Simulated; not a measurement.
**Single-point calculation of PtSe2 (part 2 of 2)**

Continued. System: PtSe2 (slab, 18 atoms in the cell). Method: DFT PBEsol, scalar-relativistic, plane waves, PAW, no spin polarisation; cutoff 420 eV, 7×6×1 k-mesh, Gaussian smearing of 0.1 eV. The structure derives from an entry of the Crystallography Open Database. It belongs to a series of runs on one base structure; here: (1 1 0) slab cut from the bulk.

Geometry of the input (Å; fractional positions):
```
4.8633  0.0000  0.0000
0.0000  6.5138  0.0000
0.0000  0.0000  24.4018
Pt 0.0000  0.5000  0.3074
Se 0.7393  0.1667  0.3074
Se 0.2607  0.8333  0.3074
Pt 0.0000  0.0000  0.3844
Se 0.7393  0.6667  0.3844
Se 0.2607  0.3333  0.3844
Pt 0.0000  0.5000  0.4615
Se 0.7393  0.1667  0.4615
Se 0.2607  0.8333  0.4615
Pt 0.0000  0.0000  0.5385
Se 0.7393  0.6667  0.5385
Se 0.2607  0.3333  0.5385
Pt 0.0000  0.5000  0.6156
Se 0.7393  0.1667  0.6156
Se 0.2607  0.8333  0.6156
Pt 0.0000  0.0000  0.6926
Se 0.7393  0.6667  0.6926
Se 0.2607  0.3333  0.6926
```

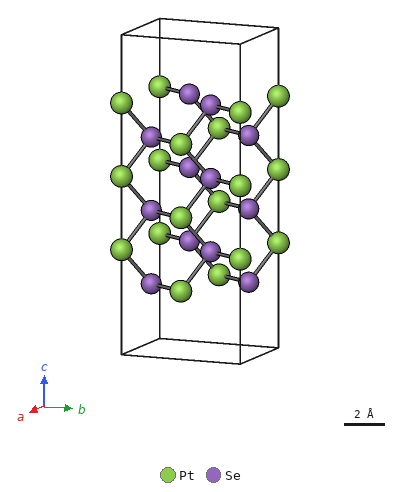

Figure 1. The structure (ball-and-stick view of the cell of the calculation, with the vacuum cut short, seen slightly off an axis). An atom can appear more than once, as a periodic image.

## Output, continued
```
  k-point 1: bands = ["-95.9078", "-95.9077", "-95.9034", "-95.9034", "-94.9760", "-94.9760", "-50.1514", "-50.1513", "-50.1384", "-50.1375", "-50.1323", "-50.1286", "-50.1033", "-50.1032", "-50.0111", "-50.0109", "-50.0002", "-50.0002", "-49.3262", "-49.3262", "-49.1606", "-49.1606", "-49.0570", "-49.0570", "-45.4968", "-45.4968", "-45.4965", "-45.4965", "-45.4888", "-45.4888", "-45.4873", "-45.4873", "-45.4679", "-45.4679", "-45.4678", "-45.4678", "-45.4355", "-45.4355", "-45.4338", "-45.4338",
      "-45.4337", "-45.4337", "-45.4318", "-45.4318", "-45.1180", "-45.1179", "-45.1159", "-45.1159", "-45.1156", "-45.1156", "-45.1155", "-45.1153", "-45.1127", "-45.1121", "-45.1097", "-45.1092", "-45.1062", "-45.1054", "-45.1038", "-45.1038", "-45.1032", "-45.1028", "-45.1026", "-45.1025", "-44.4364", "-44.4364", "-44.4344", "-44.4344", "-44.4272", "-44.4272", "-44.4270", "-44.4270", "-44.3878", "-44.3878", "-44.3867", "-44.3866", "-44.3519", "-44.3519", "-44.3512", "-44.3512",
      "-44.3470", "-44.3470", "-44.3454", "-44.3454", "-12.0031", "-11.4516", "-10.6888", "-10.6661", "-10.3451", "-10.0787", "-9.9366", "-9.6355", "-9.6220", "-9.4676", "-8.8282", "-8.8117", "-3.3967", "-3.3741", "-3.1957", "-3.0376", "-2.7085", "-2.6694", "-2.5709", "-2.5078", "-2.3431", "-2.2988", "-2.1042", "-2.0952", "-1.8977", "-1.6967", "-1.6834", "-1.6009", "-1.4528", "-1.4473", "-1.2962", "-1.0958", "-1.0784", "-0.8680", "-0.8094", "-0.7667",
      "-0.5777", "-0.4822", "-0.3151", "-0.2631", "-0.0089", "0.1348", "0.1638", "0.2204", "0.3328", "0.5155", "0.5985", "0.6159", "0.6705", "0.7922", "0.8399", "1.0649", "1.0787", "1.2970", "1.3764", "1.4552", "1.8494", "1.9523", "2.0457", "2.2682", "2.3780", "2.5148", "2.5408", "2.5433", "2.9699", "2.9769", "3.2911", "3.4938", "3.9887", "4.0778", "4.0862", "4.1201", "4.2637", "4.7423", "4.7431", "4.9763",
      "5.1105", "5.2531", "6.5370", "6.7002", "7.7254", "7.8395", "7.8811", "8.1205", "8.2773", "8.5531", "8.6005", "8.8172", "9.1338", "9.5204", "9.5288", "10.0653", "10.2146", "10.2856", "10.3606", "10.5846"]
  k-point 2: bands = ["-95.9078", "-95.9078", "-95.9034", "-95.9034", "-94.9760", "-94.9760", "-50.1513", "-50.1513", "-50.1382", "-50.1378", "-50.1315", "-50.1295", "-50.1033", "-50.1032", "-50.0110", "-50.0109", "-50.0002", "-50.0002", "-49.3262", "-49.3262", "-49.1606", "-49.1606", "-49.0570", "-49.0570", "-45.4967", "-45.4967", "-45.4966", "-45.4966", "-45.4888", "-45.4888", "-45.4873", "-45.4873", "-45.4679", "-45.4679", "-45.4678", "-45.4678", "-45.4349", "-45.4349", "-45.4339", "-45.4339",
      "-45.4335", "-45.4335", "-45.4324", "-45.4324", "-45.1175", "-45.1174", "-45.1162", "-45.1160", "-45.1159", "-45.1158", "-45.1155", "-45.1154", "-45.1126", "-45.1123", "-45.1096", "-45.1093", "-45.1059", "-45.1054", "-45.1039", "-45.1038", "-45.1032", "-45.1030", "-45.1026", "-45.1026", "-44.4360", "-44.4360", "-44.4348", "-44.4348", "-44.4272", "-44.4272", "-44.4270", "-44.4270", "-44.3878", "-44.3878", "-44.3867", "-44.3867", "-44.3519", "-44.3519", "-44.3512", "-44.3512",
      "-44.3467", "-44.3467", "-44.3458", "-44.3458", "-11.7922", "-11.2880", "-11.0465", "-10.7388", "-10.4315", "-10.1024", "-9.8972", "-9.5971", "-9.5172", "-9.4992", "-8.9352", "-8.9219", "-3.2571", "-3.2064", "-3.1034", "-2.7365", "-2.5583", "-2.5335", "-2.3907", "-2.3870", "-2.2734", "-2.1622", "-2.1036", "-1.9578", "-1.8927", "-1.8071", "-1.7585", "-1.6871", "-1.4627", "-1.4388", "-1.1837", "-1.1833", "-1.0459", "-0.9193", "-0.8271", "-0.7210",
      "-0.4555", "-0.4170", "-0.3473", "-0.2948", "-0.1466", "-0.0120", "0.2025", "0.2268", "0.3262", "0.4188", "0.4633", "0.6305", "0.6346", "0.7063", "0.8349", "1.0344", "1.0959", "1.1662", "1.2403", "1.3120", "1.4418", "1.5389", "1.5700", "1.6834", "1.8930", "1.9859", "2.3529", "2.7205", "2.9237", "3.2021", "3.4187", "3.5174", "4.0308", "4.1178", "4.3339", "4.4621", "4.5996", "4.8750", "5.0616", "5.1548",
      "5.3548", "5.3559", "7.1751", "7.2624", "8.0563", "8.1372", "8.3020", "8.4551", "8.6578", "8.6994", "8.8295", "8.9903", "9.1655", "9.6206", "9.6617", "9.9994", "9.9996", "10.2351", "10.2530", "10.2845"]
  k-point 21: bands = ["-95.9078", "-95.9078", "-95.9034", "-95.9034", "-94.9760", "-94.9760", "-50.1514", "-50.1513", "-50.1384", "-50.1375", "-50.1323", "-50.1286", "-50.1033", "-50.1032", "-50.0112", "-50.0109", "-50.0003", "-50.0003", "-49.3262", "-49.3262", "-49.1606", "-49.1606", "-49.0571", "-49.0571", "-45.4968", "-45.4968", "-45.4965", "-45.4965", "-45.4888", "-45.4888", "-45.4873", "-45.4873", "-45.4680", "-45.4680", "-45.4677", "-45.4677", "-45.4350", "-45.4350", "-45.4339", "-45.4339",
      "-45.4336", "-45.4336", "-45.4323", "-45.4323", "-45.1177", "-45.1175", "-45.1161", "-45.1160", "-45.1158", "-45.1157", "-45.1155", "-45.1154", "-45.1116", "-45.1112", "-45.1107", "-45.1103", "-45.1052", "-45.1050", "-45.1044", "-45.1041", "-45.1033", "-45.1032", "-45.1027", "-45.1023", "-44.4360", "-44.4360", "-44.4347", "-44.4347", "-44.4273", "-44.4273", "-44.4269", "-44.4269", "-44.3878", "-44.3878", "-44.3866", "-44.3866", "-44.3519", "-44.3519", "-44.3512", "-44.3512",
      "-44.3468", "-44.3468", "-44.3457", "-44.3457", "-11.3051", "-10.9196", "-10.5328", "-10.5239", "-10.4811", "-10.3272", "-10.2258", "-10.1130", "-9.5524", "-9.5218", "-9.2232", "-9.2167", "-3.7316", "-3.3748", "-3.3559", "-3.0388", "-3.0000", "-2.9516", "-2.7771", "-2.6193", "-2.6027", "-2.4355", "-2.1204", "-2.1169", "-1.8687", "-1.8000", "-1.7670", "-1.6028", "-1.2613", "-1.2347", "-1.0823", "-0.9980", "-0.7899", "-0.7475", "-0.7143", "-0.4820",
      "-0.4374", "-0.2125", "-0.1842", "-0.1231", "-0.0249", "0.0316", "0.2426", "0.2595", "0.3290", "0.4008", "0.4145", "0.5667", "0.7076", "0.8375", "0.8581", "1.1448", "1.1679", "1.3126", "1.3880", "1.4555", "1.5180", "1.5878", "1.9057", "2.0166", "2.0302", "2.1616", "2.6121", "2.7367", "2.9414", "3.2827", "3.4254", "3.5636", "3.8987", "4.4137", "4.6740", "4.7571", "4.7900", "4.9143", "5.0904", "5.0912",
      "5.2544", "5.5101", "7.1525", "7.2006", "8.0922", "8.1311", "8.3505", "8.4368", "8.6865", "8.9149", "9.0400", "9.3112", "9.4778", "9.4996", "9.6913", "9.8509", "10.0177", "10.1696", "10.3545", "10.4581"]
```

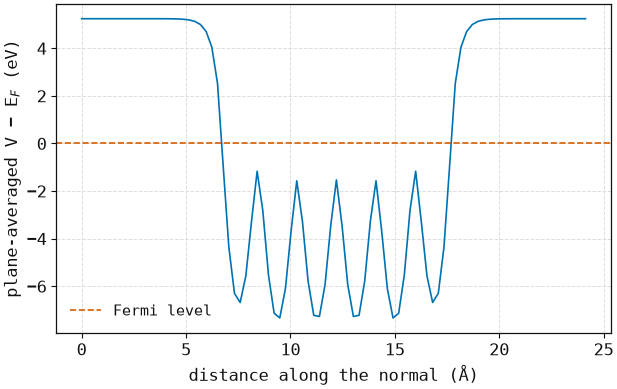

Figure 2. Plane average of the electrostatic potential energy of an electron across the cell, from the Fermi level. The vacuum level lies 5.24 eV above the Fermi level.

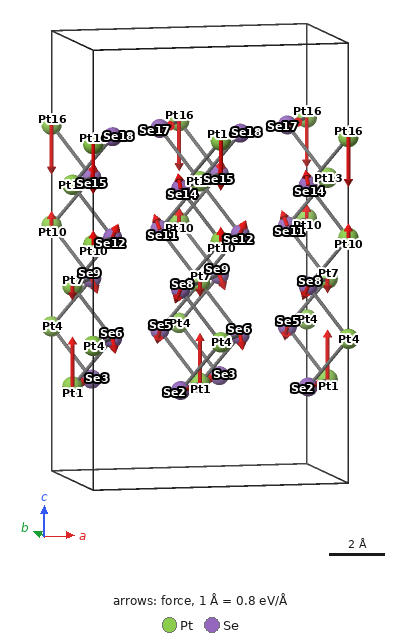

Figure 3. Forces on the atoms as red arrows (ball-and-stick view of the 2 × 1 repeat of the cell, with the vacuum cut short, seen slightly off an axis; atoms are numbered from 1 in the order of the input); the smallest are left out. The largest act on Pt1, Pt16 (1.50 eV/Å); Se2, Se3, Se17, Se18 (0.96 eV/Å); Se8, Se9, Se11, Se12 (0.52 eV/Å); Se5, Se6, Se14, Se15 (0.51 eV/Å). The geometry is not a stationary point of this energy.

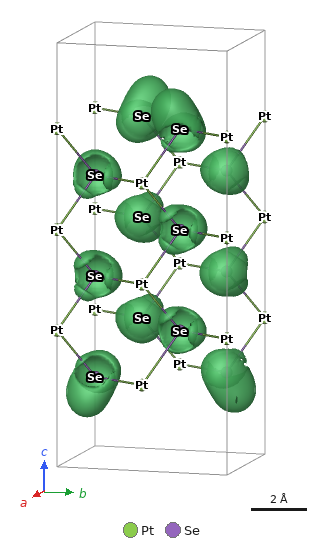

Figure 4. Isosurface of the ELF at 0.75 (green), seen slightly off an axis. Only the valence region is drawn (cores and ρ < 0.01 e/Å³ removed). Sticks mark near contacts. Values along some short contacts: Pt–Se (2.51 Å): the ELF is about 0.45 at the midpoint. In a PAW calculation such maps are meaningful between the atoms, not at the nuclei.

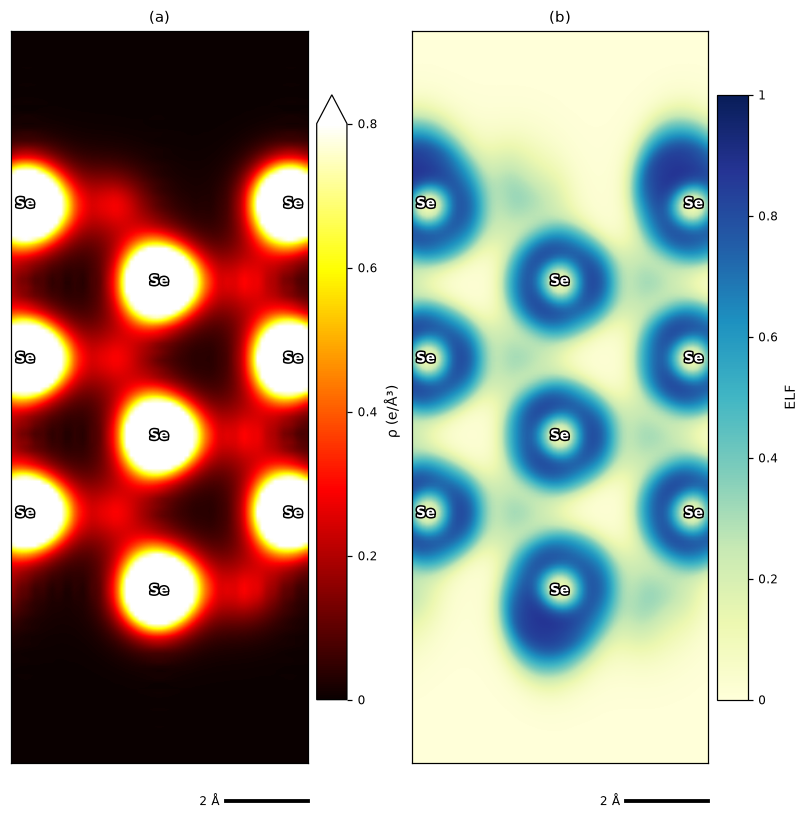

Figure 5. (a) valence electron density; (b) electron localisation function on the (100) plane of the calculation cell, a cut from vacuum to vacuum. The density dies away to nearly zero in the vacuum.

## Results in brief

- outcome: converged
- electrons treated: 300
- free energy: −139395.5847 eV
- work function, top face: 5.24 eV
- work function, bottom face: 5.24 eV
- Fermi energy: 3.233 eV
- gap on the k-point mesh: none (metallic)
- work function (upper face): 5.24 eV
- largest force (length of the vector): 1.501 eV/Å
- hardware: 2 threads of Arm Neoverse V2, 24 GiB of memory available, shared host
- wall time: 4.3 min (CPU time 8.6 min)
- peak memory: 3 GiB

## Notes

The program warns: the exchange-correlation potential is rough where the density is thin. Spin–orbit coupling is left out, which matters for Pt.
